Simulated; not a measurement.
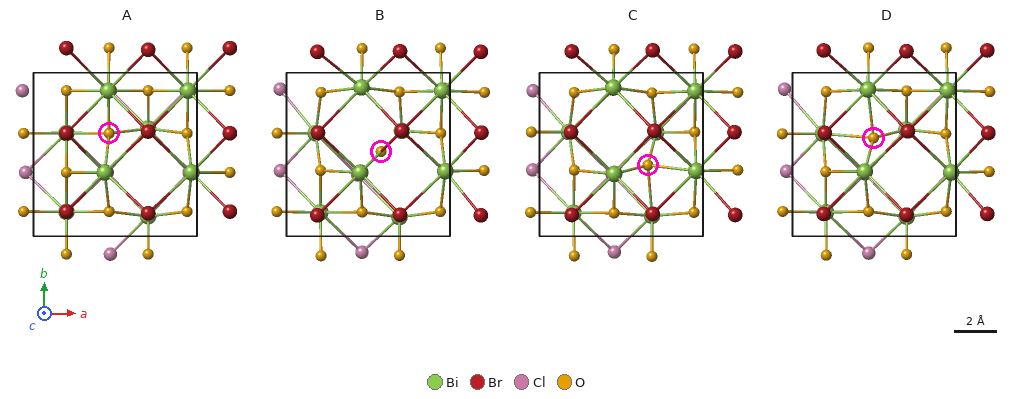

4 geometries from a converged minimum-energy path of a defect cell of composition Bi₈Br₄Cl₄O₇ (cell charge +2) with an O vacancy (23 atoms in the cell), shuffled. The picture is a ball-and-stick view of the simulation cell (origin moved), seen along the c axis. The moving atom is ringed, with any periodic copies. Bonds to atoms that aren't drawn are left out.

Computed with an electronic-structure code, DFT PBE, scalar-relativistic, plane waves, PAW. Settings: plane-wave cutoff 420 eV; k-point mesh 4 × 4 × 4; Gaussian smearing 0.05 eV; 5 movable images; climbing image from the first iteration; force threshold 0.05 eV/Å; iteration limit 60.

**Which of them lies highest in energy?**

B. In order along the path, whose images run from 0 to 6: C (image 1, +0.13 eV), B (image 3, +0.53 eV), D (image 5, +0.13 eV), A (image 6, 0.00 eV). It is a vacancy jump: a nearby atom moves into the empty site and leaves its own site empty. An O atom travels furthest, 2.53 Å from end to end, along [−1 1 0], on a straight line. At the highest image its nearest neighbour (Bi) is 2.08 Å away, against 2.38 Å at the start, and the surrounding atoms stand up to 0.22 Å off the mean of their end positions.

Limits of the set-up: the periodic images lie only 7.9 Å apart, so the values are limited by the cell's size; the cell is charged, on a uniform background, and energies carry no finite-size correction.

Run time: the PBE path search behind this (23 atoms in its input) took 21 min of wall time on 4 threads (processor not recorded). The command was `dft run input.yaml --threads 4 --pin off --max-ram 9216MiB --backend cpu --events-out ev --progress --plain --runs-dir out`. The program was a development build.
